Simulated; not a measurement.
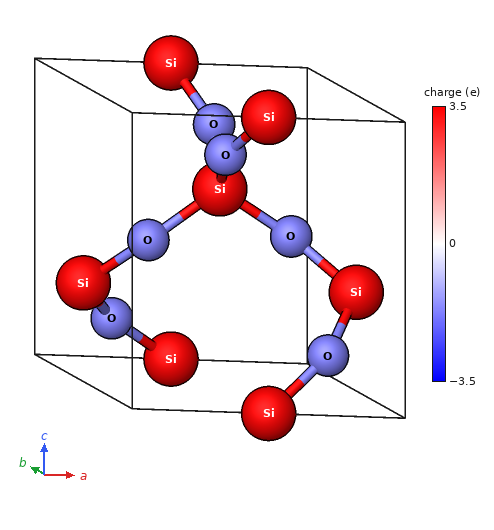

Drawn in the ball-and-stick manner and seen slightly off an axis. The lines enclose the simulation cell; boundary atoms appear with their images. The atoms of this SiO$_{2}$ cell are coloured by their Bader charge.

Setup: DFT r2SCAN, scalar-relativistic, plane waves, PAW; a 500 eV plane-wave basis, k-points on a 6×6×4 grid, Gaussian smearing of 0.02 eV, no spin polarisation.

Q: Describe the charge distribution among the elements.

A: Most positive: Si; most negative: O. Charges: about Si +3.4 e; O -1.7 e.

The structure was taken from a structure listed in the Materials Project. Earlier steps of the study, as a rule a relaxation of our own, may have changed the cell and positions, so they can lie some per cent off the listed ones. The program was used for an electronic-structure calculation on it.

Time and hardware: the r2SCAN single point behind this (9 atoms in its input) took 1.8 min on 2 threads of Intel Xeon Platinum 8259CL (Skylake/Cascade Lake), with a peak memory of 0.96 GiB. The host was shared, and the program was a development build.
